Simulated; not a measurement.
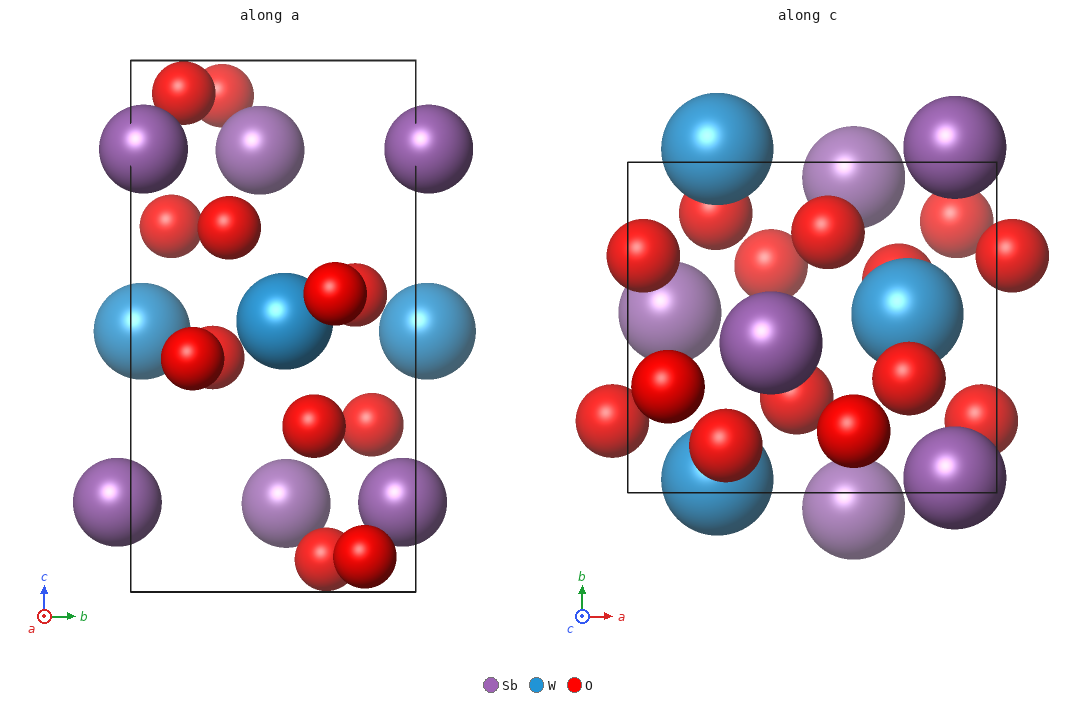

Shown here is a spheres-only view of the crystal, taken along the a axis and along the c axis. Atoms at the boundary of the conventional unit cell (the box) are drawn once for each face, edge or corner they touch.

Sb2WO6, space group P2_1 (No. 4), a = 5.53 Å, b = 4.92 Å, c = 9.24 Å, α = 90.00°, β = 96.80°, γ = 90.00°.

Electronic-structure method: DFT, PBE, plane waves, PAW. Parameters: a basis cut at 420 eV, k-points about 0.21 Å⁻¹ apart, Fermi-Dirac smearing of 0.02 eV, no spin polarisation.

> Metal or not?

A semiconductor at this level, with a gap of 1.74 eV, indirect; the smallest direct gap is 1.76 eV.

> What pressure does the calculation give for this cell?

The computed pressure is 6.9 GPa (compressed: it would expand).

The model was built from a structure listed in the Materials Project. Earlier steps of the study may have refined or changed the cell and positions. It was run through an electronic-structure code as a DFT input.

At this level of theory the cell isn't at rest (compressed, at 7 GPa), so its distances can differ from those at equilibrium, the more so the softer the solid.

Cost: the PBE band structure behind this (18 atoms in its input) needed 4.1 s of wall time on one NVIDIA H100 GPU, with 4 threads of AMD EPYC 7R13 (Zen 3). The host was shared, and the program was a development build.
